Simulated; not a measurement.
## Run report: Fe, single-point calculation (part 1 of 2)

The run: single-point calculation of Fe (slab, 6 atoms in the cell). Method and program: DFT LDA, scalar-relativistic, plane waves, PAW, spin-polarised.

The structure derives from a Materials Project entry. It belongs to a series of runs on one base structure; here: (1 1 0) slab cut from the bulk. Figures and captions count atoms from 1; the log counts them from 0 in places.

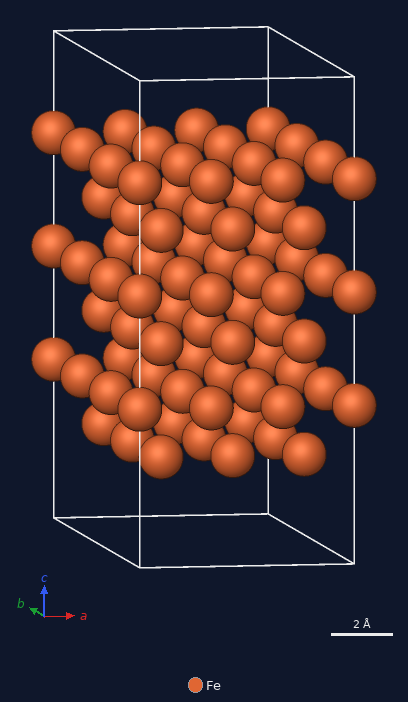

The input geometry (spheres-only view of the 3 × 3 repeat of the cell, with the vacuum cut short, seen slightly off an axis).

## Summary

| quantity | value |
| --- | --- |
| outcome | converged |
| electrons treated | 96 |
| free energy | −26517.5447 eV |
| work function, top face | 5.27 eV |
| work function, bottom face | 5.27 eV |
| Fermi energy | 6.903 eV |
| gap on the k-point mesh | none (metallic) |
| net moment of the cell | 12.64 μB |
| integrated absolute moment | 12.89 μB |
| work function (upper face) | 5.27 eV |
| largest force (length of the vector) | 0.162 eV/Å |
| hardware | 4 threads of Intel Xeon (Granite Rapids), 192 GiB of memory available, shared host |
| wall time | 2.2 min (CPU time 7.8 min) |
| peak memory | 2.8 GiB |

## Notes

The program warns: no lower state was ruled out; the exchange-correlation potential is rough where the density is thin.

## The input
```yaml
crystal:
  lattice:
    - [2.3821020009, 0.0, 0.0]
    - [-0.7940340003, 2.2458673044, 0.0]
    - [0.0, 0.0, 24.7248906959]
  atoms:
    - { symbol: Fe, position: [0.5, 0.5, 0.3033380447], spin: 2.19 }
    - { symbol: Fe, position: [0.0, 0.0, 0.3820028268], spin: 2.19 }
    - { symbol: Fe, position: [0.5, 0.5, 0.4606676089], spin: 2.19 }
    - { symbol: Fe, position: [0.0, 0.0, 0.5393323911], spin: 2.19 }
    - { symbol: Fe, position: [0.5, 0.5, 0.6179971732], spin: 2.19 }
    - { symbol: Fe, position: [0.0, 0.0, 0.6966619553], spin: 2.19 }
basis:
  ecutwfc: 420
kpoints:
  mp_grid: { grid: [15, 15, 1] }
hamiltonian:
  xc: lda
scf:
  occupations: { method: gaussian, width: 0.1 }
output:
  forces: true
  stress: true
  eigenvalues: true
  populations: true
  write_density: true
  write_potential: true
  elf: true
  volumetric_format: npy
magnetization:
  spin_polarized: true
efield:
  axis: 3
  dipole_correction: true
  ramp_width: 0.04
```

Run as:
```bash
dft run input.yaml --threads 4 --pin off --max-ram 8192MiB --backend cpu --events-out ev --progress --plain --runs-dir out
```

## What the program printed
```
Engine: dft, x86_64-unknown-linux-gnu
Pseudopotentials: kind: paw
Pseudopotential: Fe, paw, valence charge 16, recommended cutoff 420 eV (normal), Fe.paw
Functional definition: SPW92
  exchange = slater_x
  correlation = pw_c
Crystal: 6 atoms, lattice volume = 132.275 Å³
Basis set: ecut = 420 eV, 2521 PW (Γ)
Bands: 66, of which v1, the nominal top of the filled ones, is band 48 counted from 1 (47 counted from 0)
Symmetry: 4 space group operations
k-points: 64 of 225
Non-local potential: Fe, projectors of the file, l = 0: 3, l = 1: 2, l = 2: 3, l = 3: 1
PAW form: soft (Blöchl's): semilocal exchange-correlation on the pseudo side does not see the compensation charge
PAW frozen core: Fe, regenerated for the run's functional, and the local potential with it (the file was generated under x = pbe(κ = 0.804, μ = 0.2195149727645171), c = pbe(β = 0.06672455060314922))
PAW one-centre angular grid: Fe, 590 points (default); XC on 64 Gauss nodes
Initial density: superposition of atomic densities (neutral atoms: chi_scale 0, normalization atom)
Starting moments: Σ|m| = 13.14 μB on 6 of 6 sites
Initial wavefunctions: pseudopotential atomic-orbital guess
Functional: x = slater, c = lda
SCF iter   1: F=—  HF=-26517.501964 eV  |F-HF|=—  |Δ(HF+E_count)|=         —  Δρ=5.88e-2 (↑4.96e-2 ↓5.88e-2)  dr2=1.60e1  dr2_m=6.32e-1  M=11.891 μB ∫|m|=11.937 μB  β_m=1.00  ethr=3.10e-3  p=0.000 e·Å  D=3.22e-13 V/Å  ΔV_dip=-0.00 eV  dr2_dipole=1.06e-7  V_vac-E_F(+/−)=8.16/8.16 eV  ⟨swp⟩=10.3  Hψ=44223  notcnv=0  defer=135
Mixer restart at iter 1: flushing history
efield: sawtooth ramp at fractional position 0.9800 (placed from the atoms, in the widest stretch of the axis that holds none; the zero of the levels goes with the place), width 0.0400; the density the first Hamiltonian is built on has a dipole p = 0.000 e·Å; the dipole correction subtracts the counter field D = 3.22e-13 V/Å, which shifts the + side's vacuum level by -0.00 eV against the − side's; the planar-averaged density in the ramp window peaks in size at 3.7e-6 e/Å³
preconditioner: auto → LDOS  [metal: Δε(μ)=0.001 eV  Ē_g=7.152 eV  σ=0.100 eV  W_gap=0.00  n_scr=20 (ndim 8)  ℏωp=22.4 eV  f_vac=0.470  D(μ)=5.97/eV (n_scr^D=42)]
spin=Collinear: LDOS preconditioning applied to the charge; magnetization (m = ρ↑ − ρ↓) channel mixes plain (no charge-response kernel on spin).
SCF iter   2: F=—  HF=-26513.524842 eV  |F-HF|=—  |Δ(HF+E_count)|=    3.98e0  Δρ=1.87e-2 (↑1.78e-2 ↓1.87e-2)  dr2=1.27e0  dr2_m=3.22e-1  M=12.484 μB ∫|m|=12.663 μB  β_m=0.32  ethr=3.10e-3  p=-0.000 e·Å  D=-6.37e-6 V/Å  ΔV_dip=0.00 eV  dr2_dipole=9.45e-8  V_vac-E_F(+/−)=6.99/6.99 eV  ⟨swp⟩=3.7  Hψ=20639  notcnv=0  defer=720
density mixer auto → msr1: a metal under ldos (density of states about μ 3.13 of a free-electron gas's, 20 screened modes)
SCF iter   3: F=—  HF=-26515.259070 eV  |F-HF|=—  |Δ(HF+E_count)|=    1.73e0  Δρ=1.36e-2 (↑1.36e-2 ↓1.13e-2)  dr2=1.87e-1  dr2_m=1.61e-1  M=12.443 μB ∫|m|=12.662 μB  β_m=0.53  ethr=1.32e-3  p=-0.000 e·Å  D=-9.16e-6 V/Å  ΔV_dip=0.00 eV  dr2_dipole=9.63e-10  V_vac-E_F(+/−)=6.37/6.37 eV  ⟨swp⟩=2.8  Hψ=12340  notcnv=0  defer=716
SCF iter   4: F=—  HF=-26517.147773 eV  |F-HF|=—  |Δ(HF+E_count)|=    1.89e0  Δρ=1.01e-2 (↑1.01e-2 ↓4.27e-3)  dr2=7.32e-2  dr2_m=5.47e-2  M=12.605 μB ∫|m|=12.844 μB  β_m=0.77  ethr=1.94e-4  p=-0.000 e·Å  D=-4.08e-6 V/Å  ΔV_dip=0.00 eV  dr2_dipole=5.52e-10  V_vac-E_F(+/−)=5.68/5.68 eV  ⟨swp⟩=3.2  Hψ=18082  notcnv=0  defer=717
SCF iter   5: F=—  HF=-26517.548132 eV  |F-HF|=—  |Δ(HF+E_count)|=   4.00e-1  Δρ=4.49e-3 (↑4.49e-3 ↓1.63e-3)  dr2=3.38e-2  dr2_m=3.57e-3  M=12.674 μB ∫|m|=12.917 μB  β_m=0.73  ethr=7.63e-5  p=-0.000 e·Å  D=-4.94e-6 V/Å  ΔV_dip=0.00 eV  dr2_dipole=2.23e-9  V_vac-E_F(+/−)=5.40/5.40 eV  ⟨swp⟩=3.1  Hψ=17611  notcnv=0  defer=717
SCF iter   6: F=—  HF=-26517.545493 eV  |F-HF|=—  |Δ(HF+E_count)|=   2.64e-3  Δρ=2.34e-3 (↑2.34e-3 ↓5.93e-4)  dr2=1.10e-2  dr2_m=1.67e-3  M=12.672 μB ∫|m|=12.913 μB  β_m=0.69  ethr=3.52e-5  p=0.000 e·Å  D=3.11e-6 V/Å  ΔV_dip=-0.00 eV  dr2_dipole=1.23e-8  V_vac-E_F(+/−)=5.38/5.38 eV  ⟨swp⟩=2.7  Hψ=16141  notcnv=0  defer=719
SCF iter   7: F=—  HF=-26517.544903 eV  |F-HF|=—  |Δ(HF+E_count)|=   5.90e-4  Δρ=5.32e-4 (↑5.32e-4 ↓3.86e-4)  dr2=1.02e-3  dr2_m=4.52e-5  M=12.638 μB ∫|m|=12.884 μB  β_m=0.58  ethr=1.15e-5  p=-0.000 e·Å  D=-3.96e-7 V/Å  ΔV_dip=0.00 eV  dr2_dipole=1.05e-9  V_vac-E_F(+/−)=5.32/5.32 eV  ⟨swp⟩=2.4  Hψ=13929  notcnv=0  defer=719
SCF iter   8: F=—  HF=-26517.544686 eV  |F-HF|=—  |Δ(HF+E_count)|=   2.17e-4  Δρ=3.03e-4 (↑3.03e-4 ↓1.05e-4)  dr2=1.52e-4  dr2_m=2.95e-5  M=12.639 μB ∫|m|=12.885 μB  β_m=0.61  ethr=1.06e-6  p=-0.000 e·Å  D=-5.77e-7 V/Å  ΔV_dip=0.00 eV  dr2_dipole=7.53e-9  V_vac-E_F(+/−)=5.31/5.31 eV  ⟨swp⟩=2.7  Hψ=13137  notcnv=0  defer=719
SCF iter   9: F=—  HF=-26517.544669 eV  |F-HF|=—  |Δ(HF+E_count)|=   1.74e-5  Δρ=6.08e-5 (↑5.04e-5 ↓6.08e-5)  dr2=3.48e-5  dr2_m=1.86e-6  M=12.640 μB ∫|m|=12.887 μB  β_m=0.71  ethr=1.58e-7  p=-0.000 e·Å  D=-2.08e-7 V/Å  ΔV_dip=0.00 eV  dr2_dipole=2.93e-9  V_vac-E_F(+/−)=5.29/5.29 eV  ⟨swp⟩=2.4  Hψ=12276  notcnv=0  defer=719
SCF iter  10: F=—  HF=-26517.544667 eV  |F-HF|=—  |Δ(HF+E_count)|=   2.41e-6  Δρ=3.15e-5 (↑2.53e-5 ↓3.15e-5)  dr2=1.45e-6  dr2_m=8.45e-7  M=12.638 μB ∫|m|=12.885 μB  β_m=0.84  ethr=3.62e-8  p=-0.000 e·Å  D=-4.56e-7 V/Å  ΔV_dip=0.00 eV  dr2_dipole=3.16e-10  V_vac-E_F(+/−)=5.28/5.28 eV  ⟨swp⟩=1.9  Hψ=10525  notcnv=0  defer=719
SCF iter  11: F=—  HF=-26517.544667 eV  |F-HF|=—  |Δ(HF+E_count)|=   8.36e-7  Δρ=2.32e-5 (↑2.32e-5 ↓1.10e-5)  dr2=1.45e-6  dr2_m=9.51e-8  M=12.638 μB ∫|m|=12.885 μB  β_m=0.68  ethr=1.51e-9  p=0.000 e·Å  D=7.10e-7 V/Å  ΔV_dip=-0.00 eV  dr2_dipole=4.79e-11  V_vac-E_F(+/−)=5.28/5.28 eV  ⟨swp⟩=3.0  Hψ=15561  notcnv=0  defer=719
SCF iter  12: F=—  HF=-26517.544667 eV  |F-HF|=—  |Δ(HF+E_count)|=   3.72e-7  Δρ=6.65e-6 (↑6.65e-6 ↓3.74e-6)  dr2=2.89e-7  dr2_m=6.43e-9  M=12.638 μB ∫|m|=12.885 μB  β_m=0.64  ethr=1.51e-9  p=-0.000 e·Å  D=-3.77e-7 V/Å  ΔV_dip=0.00 eV  dr2_dipole=1.26e-10  V_vac-E_F(+/−)=5.27/5.27 eV  ⟨swp⟩=2.2  Hψ=12600  notcnv=0  defer=719
SCF iter  13: F=—  HF=-26517.544667 eV  |F-HF|=—  |Δ(HF+E_count)|=   1.41e-8  Δρ=2.73e-6 (↑2.73e-6 ↓1.50e-6)  dr2=1.17e-8  dr2_m=2.66e-9  M=12.638 μB ∫|m|=12.885 μB  β_m=0.71  ethr=3.01e-10  p=0.000 e·Å  D=6.96e-8 V/Å  ΔV_dip=-0.00 eV  dr2_dipole=9.05e-11  V_vac-E_F(+/−)=5.27/5.27 eV  ⟨swp⟩=2.0  Hψ=11187  notcnv=0  defer=719
iter 14 did not close the SCF: its close was put off for the exchange–correlation potential of the local minority spin (scf_convergence_deferred on its scf_iter line)
SCF iter  14: F=-26517.544667 eV  HF=-26517.544667 eV  |F-HF|=4.72e-8  |Δ(HF+E_count)|=   2.80e-9  Δρ=1.75e-6 (↑1.75e-6 ↓1.26e-6)  dr2=4.76e-8  dr2_m=4.19e-10  M=12.638 μB ∫|m|=12.885 μB  β_m=0.57  ethr=1.21e-11  p=-0.000 e·Å  D=-1.06e-7 V/Å  ΔV_dip=0.00 eV  dr2_dipole=8.23e-11  V_vac-E_F(+/−)=5.27/5.27 eV  ⟨swp⟩=18.6  Hψ=76556  notcnv=0
iter 15 met the thresholds in force, and the SCF goes on: an eigenvalue changes by 14.31 meV, over its tolerance of 1.00 meV (output.eigenvalues, Limitations)
SCF iter  15: F=-26517.544667 eV  HF=-26517.544667 eV  |F-HF|=1.06e-8  |Δ(HF+E_count)|=   4.21e-8  Δρ=8.02e-7 (↑8.02e-7 ↓7.20e-7)  dr2=1.00e-8  dr2_m=7.62e-11  M=12.638 μB ∫|m|=12.885 μB  β_m=0.57  ethr=1.21e-11  p=0.000 e·Å  D=9.28e-8 V/Å  ΔV_dip=-0.00 eV  dr2_dipole=7.27e-10  V_vac-E_F(+/−)=5.27/5.27 eV  ⟨swp⟩=9.6  Hψ=55917  notcnv=0
iter 16 met the thresholds in force, and the SCF goes on: an eigenvalue changes by 5.74 meV, over its tolerance of 1.00 meV (output.eigenvalues, Limitations)
SCF iter  16: F=-26517.544667 eV  HF=-26517.544667 eV  |F-HF|=1.98e-9  |Δ(HF+E_count)|=  4.37e-11  Δρ=3.36e-7 (↑3.32e-7 ↓3.36e-7)  dr2=1.85e-9  dr2_m=2.16e-11  M=12.638 μB ∫|m|=12.885 μB  β_m=1.00  ethr=1.04e-11  p=0.000 e·Å  D=3.23e-8 V/Å  ΔV_dip=-0.00 eV  dr2_dipole=1.69e-10  V_vac-E_F(+/−)=5.27/5.27 eV  ⟨swp⟩=7.2  Hψ=46525  notcnv=0
Mixer restart at iter 16: flushing history
SCF iter  17: F=-26517.544666 eV  HF=-26517.544667 eV  |F-HF|=1.24e-6  |Δ(HF+E_count)|=   1.28e-8  Δρ=2.09e-6 (↑2.09e-6 ↓1.72e-6)  dr2=7.05e-7  dr2_m=1.16e-9  M=12.638 μB ∫|m|=12.885 μB  β_m=1.00  ethr=1.93e-12  p=-0.000 e·Å  D=-1.48e-5 V/Å  ΔV_dip=0.00 eV  dr2_dipole=5.50e-7  V_vac-E_F(+/−)=5.27/5.27 eV  ⟨swp⟩=2.1  Hψ=11526  notcnv=0  κ⁻¹=1.0e0(r=1)
SCF iter  18: F=-26517.544667 eV  HF=-26517.544667 eV  |F-HF|=1.16e-8  |Δ(HF+E_count)|=   1.21e-8  Δρ=5.95e-7 (↑5.95e-7 ↓2.99e-7)  dr2=7.79e-9  dr2_m=7.96e-11  M=12.638 μB ∫|m|=12.885 μB  β_m=1.00  ethr=1.93e-12  p=0.000 e·Å  D=2.69e-6 V/Å  ΔV_dip=-0.00 eV  dr2_dipole=3.86e-9  V_vac-E_F(+/−)=5.27/5.27 eV  ⟨swp⟩=2.1  Hψ=11346  notcnv=0  κ⁻¹=1.4e-3(r=2)
iter 19 met the thresholds in force, and the SCF goes on: an eigenvalue changes by 5.19 meV, over its tolerance of 1.00 meV (output.eigenvalues, Limitations)
SCF iter  19: F=-26517.544667 eV  HF=-26517.544667 eV  |F-HF|=5.07e-8  |Δ(HF+E_count)|=  3.31e-10  Δρ=1.34e-6 (↑1.34e-6 ↓7.04e-7)  dr2=3.59e-8  dr2_m=1.42e-10  M=12.638 μB ∫|m|=12.885 μB  β_m=1.00  ethr=1.93e-12  p=0.000 e·Å  D=1.06e-7 V/Å  ΔV_dip=-0.00 eV  dr2_dipole=1.48e-8  V_vac-E_F(+/−)=5.27/5.27 eV  ⟨swp⟩=7.7  Hψ=49784  notcnv=0  κ⁻¹=9.2e-5(r=3)
iter 20 met the thresholds in force, and the SCF goes on: an eigenvalue changes by 27.00 meV, over its tolerance of 1.00 meV (output.eigenvalues, Limitations)
SCF iter  20: F=-26517.544667 eV  HF=-26517.544667 eV  |F-HF|=2.68e-8  |Δ(HF+E_count)|=  1.02e-10  Δρ=1.11e-6 (↑1.11e-6 ↓9.63e-7)  dr2=2.67e-8  dr2_m=4.46e-11  M=12.638 μB ∫|m|=12.885 μB  β_m=1.00  ethr=1.93e-12  p=-0.000 e·Å  D=-5.52e-7 V/Å  ΔV_dip=0.00 eV  dr2_dipole=1.27e-10  V_vac-E_F(+/−)=5.27/5.27 eV  ⟨swp⟩=7.0  Hψ=45282  notcnv=0  κ⁻¹=3.0e-5(r=4)
iter 21 met the thresholds in force, and the SCF goes on: an eigenvalue changes by 6.30 meV, over its tolerance of 1.00 meV (output.eigenvalues, Limitations)
SCF iter  21: F=-26517.544667 eV  HF=-26517.544667 eV  |F-HF|=5.14e-9  |Δ(HF+E_count)|=  3.27e-10  Δρ=3.31e-7 (↑3.31e-7 ↓3.15e-7)  dr2=3.80e-9  dr2_m=7.98e-12  M=12.638 μB ∫|m|=12.885 μB  β_m=1.00  ethr=1.93e-12  p=-0.000 e·Å  D=-2.00e-7 V/Å  ΔV_dip=0.00 eV  dr2_dipole=1.31e-9  V_vac-E_F(+/−)=5.27/5.27 eV  ⟨swp⟩=6.5  Hψ=42601  notcnv=0  κ⁻¹=4.8e-6(r=5)
iter 22 met the thresholds in force, and the SCF goes on: an eigenvalue changes by 14.54 meV, over its tolerance of 1.00 meV (output.eigenvalues, Limitations)
SCF iter  22: F=-26517.544667 eV  HF=-26517.544667 eV  |F-HF|=1.70e-8  |Δ(HF+E_count)|=  6.55e-11  Δρ=8.15e-7 (↑8.15e-7 ↓6.25e-7)  dr2=1.49e-8  dr2_m=3.10e-11  M=12.638 μB ∫|m|=12.885 μB  β_m=1.00  ethr=1.93e-12  p=0.000 e·Å  D=2.33e-7 V/Å  ΔV_dip=-0.00 eV  dr2_dipole=2.14e-9  V_vac-E_F(+/−)=5.27/5.27 eV  ⟨swp⟩=6.2  Hψ=40555  notcnv=0  κ⁻¹=1.2e-6(r=6)
iter 23 met the thresholds in force, and the SCF goes on: an eigenvalue changes by 10.24 meV, over its tolerance of 1.00 meV (output.eigenvalues, Limitations)
SCF iter  23: F=-26517.544667 eV  HF=-26517.544667 eV  |F-HF|=1.14e-8  |Δ(HF+E_count)|=  8.73e-11  Δρ=5.92e-7 (↑5.92e-7 ↓4.33e-7)  dr2=8.88e-9  dr2_m=1.87e-11  M=12.638 μB ∫|m|=12.885 μB  β_m=1.00  ethr=1.93e-12  p=0.000 e·Å  D=7.89e-8 V/Å  ΔV_dip=-0.00 eV  dr2_dipole=2.53e-9  V_vac-E_F(+/−)=5.27/5.27 eV  ⟨swp⟩=5.9  Hψ=38973  notcnv=0  κ⁻¹=5.5e-7(r=7)
iter 24 met the thresholds in force, and the SCF goes on: an eigenvalue changes by 8.77 meV, over its tolerance of 1.00 meV (output.eigenvalues, Limitations)
SCF iter  24: F=-26517.544667 eV  HF=-26517.544667 eV  |F-HF|=6.73e-9  |Δ(HF+E_count)|=  8.00e-11  Δρ=4.94e-7 (↑4.94e-7 ↓3.72e-7)  dr2=5.58e-9  dr2_m=1.29e-11  M=12.638 μB ∫|m|=12.885 μB  β_m=1.00  ethr=1.93e-12  p=0.000 e·Å  D=4.43e-9 V/Å  ΔV_dip=-0.00 eV  dr2_dipole=1.18e-9  V_vac-E_F(+/−)=5.27/5.27 eV  ⟨swp⟩=5.1  Hψ=34800  notcnv=0  κ⁻¹=7.6e-8(r=8)
iter 25 met the thresholds in force, and the SCF goes on: an eigenvalue changes by 7.37 meV, over its tolerance of 1.00 meV (output.eigenvalues, Limitations)
SCF iter  25: F=-26517.544667 eV  HF=-26517.544667 eV  |F-HF|=4.43e-9  |Δ(HF+E_count)|=  3.64e-11  Δρ=4.03e-7 (↑4.03e-7 ↓3.07e-7)  dr2=3.73e-9  dr2_m=8.33e-12  M=12.638 μB ∫|m|=12.885 μB  β_m=1.00  ethr=1.93e-12  p=0.000 e·Å  D=9.51e-9 V/Å  ΔV_dip=-0.00 eV  dr2_dipole=7.63e-10  V_vac-E_F(+/−)=5.27/5.27 eV  ⟨swp⟩=4.3  Hψ=30779  notcnv=0  κ⁻¹=4.6e-8(r=8)
iter 26 met the thresholds in force, and the SCF goes on: an eigenvalue changes by 4.88 meV, over its tolerance of 1.00 meV (output.eigenvalues, Limitations)
SCF iter  26: F=-26517.544667 eV  HF=-26517.544667 eV  |F-HF|=2.04e-9  |Δ(HF+E_count)|=  4.37e-11  Δρ=2.57e-7 (↑2.57e-7 ↓2.14e-7)  dr2=1.63e-9  dr2_m=3.83e-12  M=12.638 μB ∫|m|=12.885 μB  β_m=1.00  ethr=1.93e-12  p=0.000 e·Å  D=1.20e-8 V/Å  ΔV_dip=-0.00 eV  dr2_dipole=3.41e-10  V_vac-E_F(+/−)=5.27/5.27 eV  ⟨swp⟩=4.9  Hψ=34522  notcnv=0  κ⁻¹=3.3e-6(r=8)
iter 27 met the thresholds in force, and the SCF goes on: an eigenvalue changes by 5.17 meV, over its tolerance of 1.00 meV (output.eigenvalues, Limitations)
SCF iter  27: F=-26517.544667 eV  HF=-26517.544667 eV  |F-HF|=2.05e-9  |Δ(HF+E_count)|=  3.64e-11  Δρ=2.66e-7 (↑2.66e-7 ↓2.15e-7)  dr2=1.68e-9  dr2_m=3.86e-12  M=12.638 μB ∫|m|=12.885 μB  β_m=1.00  ethr=1.70e-12  p=0.000 e·Å  D=1.87e-8 V/Å  ΔV_dip=-0.00 eV  dr2_dipole=3.12e-10  V_vac-E_F(+/−)=5.27/5.27 eV  ⟨swp⟩=4.1  Hψ=30376  notcnv=0  κ⁻¹=9.1e-6(r=8)
iter 28 met the thresholds in force, and the SCF goes on: an eigenvalue changes by 5.50 meV, over its tolerance of 1.00 meV (output.eigenvalues, Limitations)
SCF iter  28: F=-26517.544667 eV  HF=-26517.544667 eV  |F-HF|=2.15e-9  |Δ(HF+E_count)|=  1.82e-11  Δρ=2.81e-7 (↑2.81e-7 ↓2.23e-7)  dr2=1.85e-9  dr2_m=3.96e-12  M=12.638 μB ∫|m|=12.885 μB  β_m=1.00  ethr=1.70e-12  p=0.000 e·Å  D=6.88e-9 V/Å  ΔV_dip=-0.00 eV  dr2_dipole=3.29e-10  V_vac-E_F(+/−)=5.27/5.27 eV  ⟨swp⟩=3.2  Hψ=27487  notcnv=0  κ⁻¹=7.7e-6(r=8)
iter 29 met the thresholds in force, and the SCF goes on: an eigenvalue changes by 5.82 meV, over its tolerance of 1.00 meV (output.eigenvalues, Limitations)
SCF iter  29: F=-26517.544667 eV  HF=-26517.544667 eV  |F-HF|=2.30e-9  |Δ(HF+E_count)|=  6.18e-11  Δρ=2.95e-7 (↑2.95e-7 ↓2.35e-7)  dr2=2.00e-9  dr2_m=4.22e-12  M=12.638 μB ∫|m|=12.885 μB  β_m=1.00  ethr=1.70e-12  p=0.000 e·Å  D=9.58e-9 V/Å  ΔV_dip=-0.00 eV  dr2_dipole=3.39e-10  V_vac-E_F(+/−)=5.27/5.27 eV  ⟨swp⟩=3.2  Hψ=26759  notcnv=0  κ⁻¹=8.1e-6(r=8)
iter 30 met the thresholds in force, and the SCF goes on: an eigenvalue changes by 5.01 meV, over its tolerance of 1.00 meV (output.eigenvalues, Limitations)
SCF iter  30: F=-26517.544667 eV  HF=-26517.544667 eV  |F-HF|=1.47e-9  |Δ(HF+E_count)|=  7.28e-11  Δρ=2.49e-7 (↑2.49e-7 ↓2.04e-7)  dr2=1.49e-9  dr2_m=3.27e-12  M=12.638 μB ∫|m|=12.885 μB  β_m=1.00  ethr=1.70e-12  p=0.000 e·Å  D=8.16e-9 V/Å  ΔV_dip=-0.00 eV  dr2_dipole=2.55e-10  V_vac-E_F(+/−)=5.27/5.27 eV  ⟨swp⟩=3.9  Hψ=28808  notcnv=0  κ⁻¹=5.1e-6(r=8)
iter 31 met the thresholds in force, and the SCF goes on: an eigenvalue changes by 5.26 meV, over its tolerance of 1.00 meV (output.eigenvalues, Limitations)
```
